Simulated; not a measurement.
The coordinates of a crystal:

```cif
data_structure
_symmetry_space_group_name_H-M 'P 1'
_symmetry_Int_Tables_number 1
_cell_length_a 5.5400
_cell_length_b 5.5400
_cell_length_c 5.5400
_cell_angle_alpha 90.000
_cell_angle_beta 90.000
_cell_angle_gamma 90.000
_cell_volume 170.03
loop_
_atom_site_label
_atom_site_type_symbol
_atom_site_fract_x
_atom_site_fract_y
_atom_site_fract_z
_atom_site_occupancy
Te1 Te 0.74687 0.75313 0.24687 1
Te2 Te 0.24687 0.75313 0.74687 1
Te3 Te 0.24687 0.25313 0.24687 1
Te4 Te 0.74687 0.25313 0.74687 1
Be1 Be 0.50000 0.50000 0.00000 1
Be2 Be 0.00000 0.50000 0.50000 1
Be3 Be 0.00000 0.00000 0.00000 1
Be4 Be 0.50000 0.00000 0.50000 1
```

What crystal do these data define?

Answer. The structure is one of BeTe. Strictly the space group is R3m (No. 160, within 0.01 Å). It is a distorted form of a face-centred cubic structure, space group F-43m (No. 216) within 0.25 Å: zinc blende (sphalerite type). Atoms per cell: 8 (4 Be, 4 Te). The polyhedra are BeTe4 tetrahedra; they share corners. Each Te atom is coordinated by four Be in a tetrahedral arrangement at 2.39 to 2.43 Å. Each Be atom has four Te in a tetrahedral arrangement at 2.39 to 2.43 Å around it. The bonds build a three-dimensional framework.

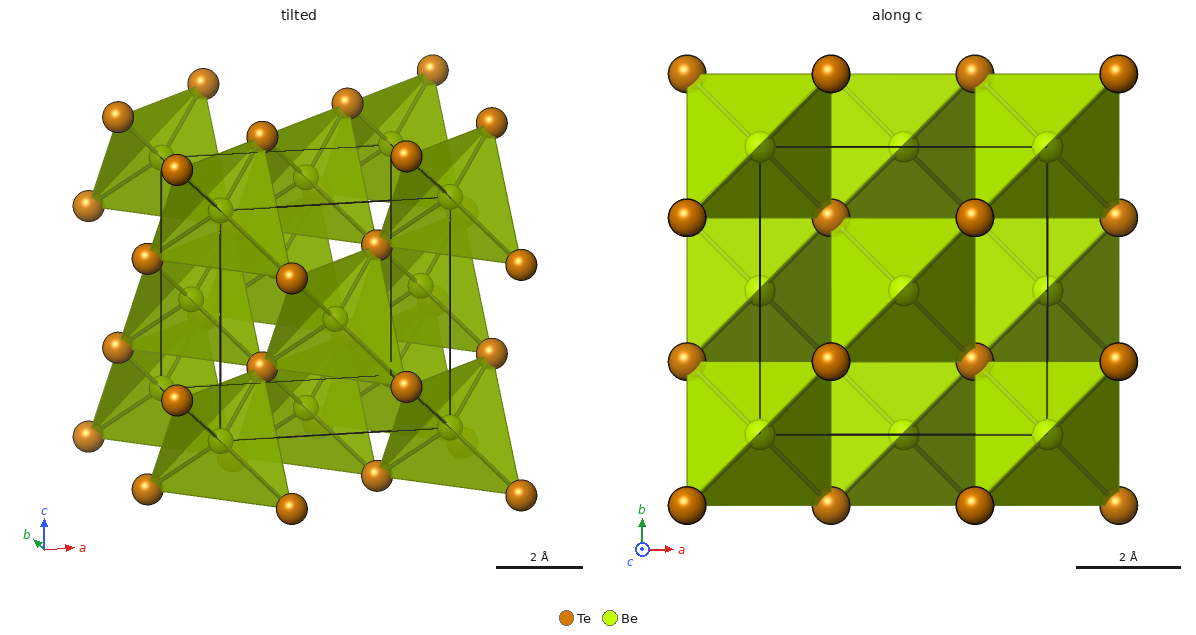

An orthographic polyhedral view of the structure, slightly off an axis and along the c axis. The drawn cell (a repeat of the simulation cell) is outlined; an atom on or near a face, edge or corner is repeated at each equivalent position. Some atoms of the next cells are drawn as well. Colours: beryllium green, tellurium orange.

The structure was taken from a structure as deposited in the Crystallography Open Database. The cell was then strained or its atoms displaced on purpose. The program was used for an electronic-structure calculation on it.

At this level of theory the cell isn't at rest (compressed, at 4 GPa), so its distances can differ from those at equilibrium, the more so the softer the solid.

Run time: the run behind this (2 atoms in its input) took 8.5 s of wall time on one thread (processor not recorded). The program was a development build.
